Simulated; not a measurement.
Zr₅TaSi₆O₂₄ (cell charge +1, with a compensating background) (cell with a defect)

```cif
data_structure
_symmetry_space_group_name_H-M 'P 1'
_symmetry_Int_Tables_number 1
_cell_length_a 6.6162
_cell_length_b 6.6162
_cell_length_c 10.1126
_cell_angle_alpha 109.094
_cell_angle_beta 109.094
_cell_angle_gamma 90.000
_cell_volume 392.45
loop_
_atom_site_label
_atom_site_type_symbol
_atom_site_fract_x
_atom_site_fract_y
_atom_site_fract_z
_atom_site_occupancy
Ta1 Ta 0.33333 0.33333 0.66667 1
Zr1 Zr 0.66683 0.66683 0.33366 1
Zr2 Zr 0.99984 0.99984 0.99968 1
Zr3 Zr 0.24940 0.74940 0.49880 1
Zr4 Zr 0.58333 0.08333 0.16667 1
Zr5 Zr 0.91727 0.41727 0.83453 1
Si1 Si 0.83333 0.83333 0.66667 1
Si2 Si 0.16766 0.16766 0.33531 1
Si3 Si 0.49901 0.49901 0.99802 1
Si4 Si 0.74993 0.24993 0.49985 1
Si5 Si 0.08333 0.58333 0.16667 1
Si6 Si 0.41674 0.91674 0.83348 1
O1 O 0.89326 0.70743 0.78652 1
O2 O 0.23216 0.05441 0.46432 1
O3 O 0.55897 0.37461 0.11794 1
O4 O 0.62012 0.31013 0.62025 1
O5 O 0.96134 0.64438 0.28876 1
O6 O 0.29127 0.97643 0.95285 1
O7 O 0.00013 0.31013 0.62025 1
O8 O 0.32742 0.64438 0.28876 1
O9 O 0.66158 0.97643 0.95285 1
O10 O 0.23216 0.40991 0.46432 1
O11 O 0.55897 0.74332 0.11794 1
O12 O 0.89326 0.07909 0.78652 1
O13 O 0.95924 0.77341 0.54682 1
O14 O 0.29205 0.10770 0.21540 1
O15 O 0.61226 0.43450 0.86901 1
O16 O 0.69024 0.37540 0.38048 1
O17 O 0.02228 0.70533 0.04457 1
O18 O 0.35654 0.04655 0.71308 1
O19 O 0.69024 0.00508 0.38048 1
O20 O 0.02228 0.33924 0.04457 1
O21 O 0.35654 0.66653 0.71308 1
O22 O 0.92334 0.10770 0.21540 1
O23 O 0.25675 0.43450 0.86901 1
O24 O 0.58758 0.77341 0.54682 1
```

All numbers below come from an electronic-structure code, DFT PBEsol, scalar-relativistic, plane waves, PAW.

### What will maps of the valence pseudo-density and electron localisation function show?

Si–O (1.63 Å): ρ is about 1.2 e/Å³ halfway; the ELF peaks at about 0.85 between the atoms, as expected for a shared but strongly polarised pair.
Ta–O (2.16 Å): ρ is about 0.6 e/Å³ halfway; the ELF peaks at about 0.85 in the valence shell of O, 0.6 Å from its nucleus, and is about 0.20 at the midpoint; no localised pair shows between them.
Zr–O (2.27 Å): ρ is about 0.44 e/Å³ halfway; the ELF peaks at about 0.85 in the valence shell of O, 0.7 Å from its nucleus, and drops to about 0.15 between the two atoms (no shared electron pair shows on this line).

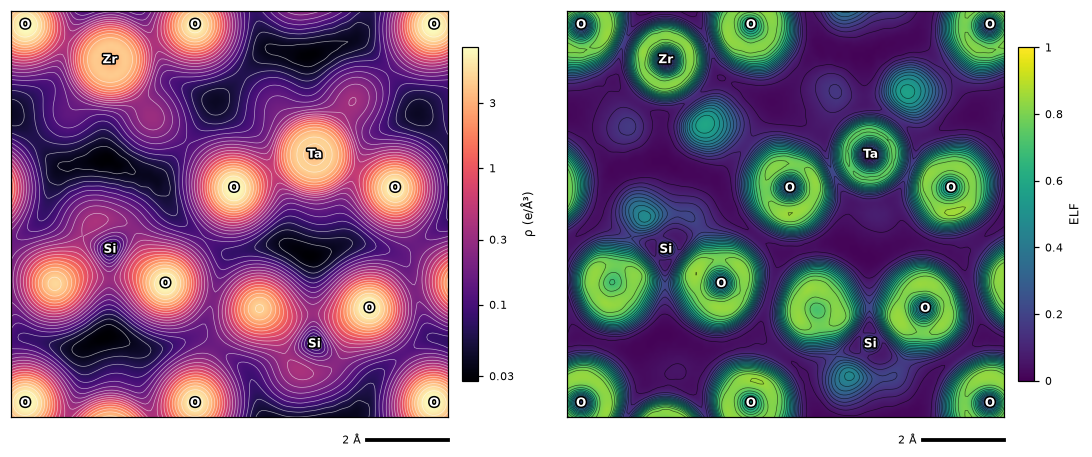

Computed valence pseudo-density and electron localisation function on the (110) plane of the calculation cell, in this order. Atoms just off the plane (O, 0.4 Å away) can leave unmarked features too.

In a PAW calculation such maps are meaningful between the atoms, not at the nuclei.

Run time: the PBEsol relaxation behind this (36 atoms in its input) took 26 s (wall time) on 8 threads of Arm Neoverse N1, with a peak memory of 1.5 GiB. The command was `dft run input.yaml --threads 8 --pin off --max-ram 16384MiB --backend cpu --events-out ev --progress --plain --runs-dir out`. The host was shared, and the program was a development build.
